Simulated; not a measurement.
Given this structure:

Space group R-3m:H (No. 166). a = 3.138 Å, b = 3.138 Å, c = 13.647 Å, α = 90.00°, β = 90.00°, γ = 120.00°
| atom | site | symmetry | x | y | z |
| --- | --- | --- | --- | --- | --- |
| W | 3a | -3m | 0.0000 | 0.0000 | 0.0000 |
| N | 6c | 3m | 0.0000 | 0.0000 | 0.2629 |

### Work out the structure from the coordinates.

Formula: WN2. Space group: R-3m (No. 166). Lattice: rhombohedral (trigonal R). Its structure type: cadmium chloride (CdCl₂) type. It has 9 atoms to the cell (3 W, 6 N). The neighbours of W are six N in a distorted octahedral arrangement at 2.05 Å. N is coordinated by three W in a trigonal pyramidal arrangement at 2.05 Å. Some metal-metal contacts may not be counted. The contacts within bonding distance build WN2 layers parallel to (001).

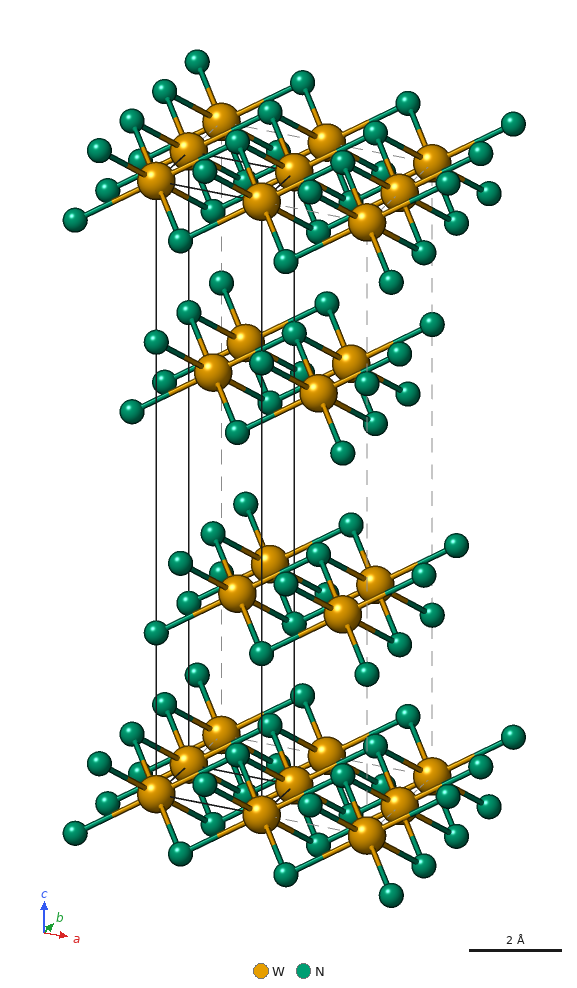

Crystal structure, ball-and-stick style, seen slightly off an axis. Solid lines give the conventional unit cell, repeated here 2×2×1 times. Some neighbours outside the box are added. Colours: tungsten orange, nitrogen teal.

Origin of the cell: a structure based on an entry of the Crystallography Open Database. The cell was then strained or its atoms displaced on purpose. It went into a calculation with the program.

At this level of theory the cell isn't at rest (stretched, at -14 GPa), so its distances can differ from those at equilibrium, the more so the softer the solid.

Timing: the r2SCAN single point behind this (3 atoms in its input) needed 5.1 s (wall time) on 4 threads of Arm Neoverse N1, with a peak memory of 0.47 GiB. Launch command: `dft run input.yaml --threads 4 --pin off --max-ram 3686MiB --backend cpu --events-out ev --progress --plain --runs-dir out`. The host was shared with other jobs. The program was a development build.
